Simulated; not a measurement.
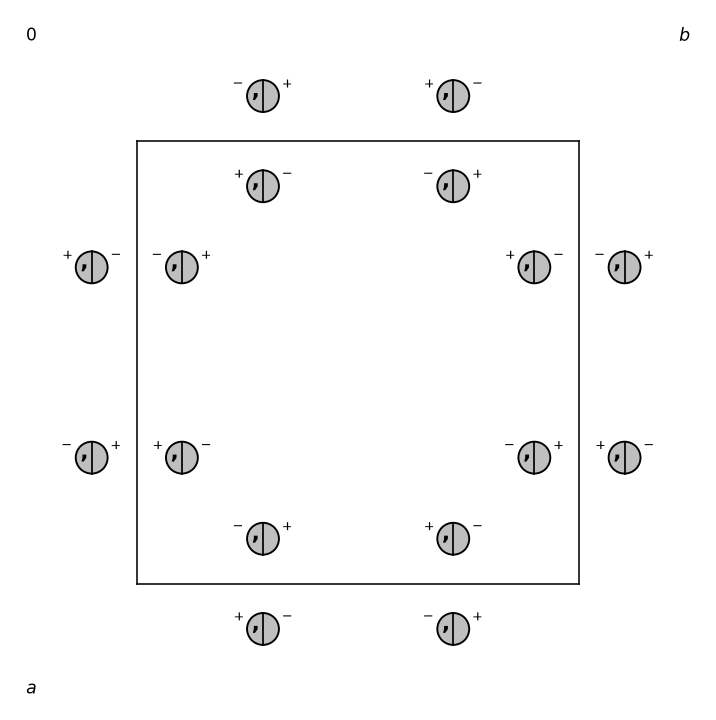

General positions of a space group, projected down c, computed from the operations of a computed or model structure of composition VRu.

A circle is a general position, a comma marks the mirror image, + and − with a fraction give the height (along the projection axis: ½+ is ½ plus the coordinate, − is its negative), and a split circle stands for two positions above each other.

Identify the space group.

P4/mmm, No. 123; primitive tetragonal, point group 4/mmm, 16 general positions a cell.

Write the general positions (in any order).

x, y, z; −x, −y, −z; −y, x, z; y, −x, −z; −x, −y, z; x, y, −z; y, −x, z; −y, x, −z; x, −y, −z; −x, y, z; −y, −x, −z; y, x, z; −x, y, −z; x, −y, z; y, x, −z; −y, −x, z

Time and hardware: the PBEsol single point behind this (2 atoms in its input) took 8.4 s of wall time on one thread (processor not recorded). The program was a development build.
